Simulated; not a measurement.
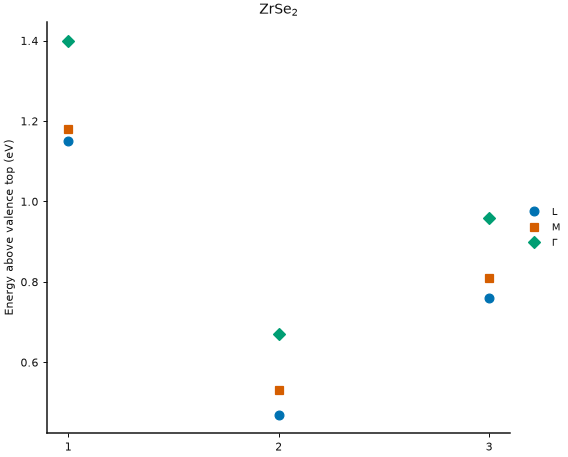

Lowest conduction level at each named k point, counted from the valence-band top at Γ, by several methods on one cell of CdI2-type ZrSe₂, space group P-3m1 (No. 164), 3 atoms in the cell, relaxed with r2SCAN+rVV10, then under +5.75 % epitaxial xy strain; a = 4.007 Å, c = 6.001 Å (hexagonal axes). All runs are without spin-orbit coupling and carry no moments. Points keep the names that they have in the unstrained cell. The names follow the standardised cell of this lattice; in reduced coordinates of the cell that was run, L is (0.5, 0, 0.5) and M is (0.5, 0, 0).

Question: Which column is which method? They are HSE06, r2SCAN and PBE.

Answer: 1 is HSE06; 2 is PBE; 3 is r2SCAN.

| method | program | L (eV) | M (eV) | Γ (eV) |
| --- | --- | --- | --- | --- |
| PBE | unnamed code | 0.47 | 0.53 | 0.67 |
| r2SCAN | unnamed code | 0.76 | 0.81 | 0.96 |
| HSE06 | unnamed code | 1.15 | 1.18 | 1.40 |

Question: Does HSE06 shift these levels rigidly from PBE?

Answer: The shifts are +0.68 eV at L, +0.65 eV at M and +0.73 eV at Γ, and at points that aren't plotted +0.72 eV (A), +0.79 eV (K) and +0.83 eV (H): over the named points that both runs hold, a spread of 0.18 eV on a mean of 0.73 eV, so one shift describes them only roughly.

Settings. PBE: built-in PAW set, 12×12×4 k mesh, 420 eV cutoff, Fermi-Dirac smearing of 0.02 eV. r2SCAN: built-in PAW set, 12×12×4 k mesh, 500 eV cutoff, fixed occupations. HSE06: built-in PAW set, 6×6×4 k mesh, 420 eV cutoff, fixed occupations.

Spin-orbit coupling is left out, which matters for Se. LDA, GGA and most meta-GGA functionals understate gaps. r2SCAN and HSE06: the PAW data sets were made with another functional. HSE06: the k mesh is thin for exact exchange. The names follow the standardised cell of this lattice; in reduced coordinates of the cell that was run, A is (0, 0, 0.5), K is (0.333, 0.333, 0) and H is (0.333, 0.333, 0.5).

Wall-clock times with 3 atoms in the input: PBE single point, 2.1 s; r2SCAN single point, 3.7 s; HSE06 single point, 57 s. They ran on 4 threads of Intel Xeon Platinum 8488C (Sapphire Rapids). Launch command: `dft run input.yaml --threads 4 --pin off --max-ram 5529MiB --backend cpu --events-out ev --progress --plain --runs-dir out`. This isn't a like-for-like benchmark. The hosts were shared with other jobs. The program was a development build.
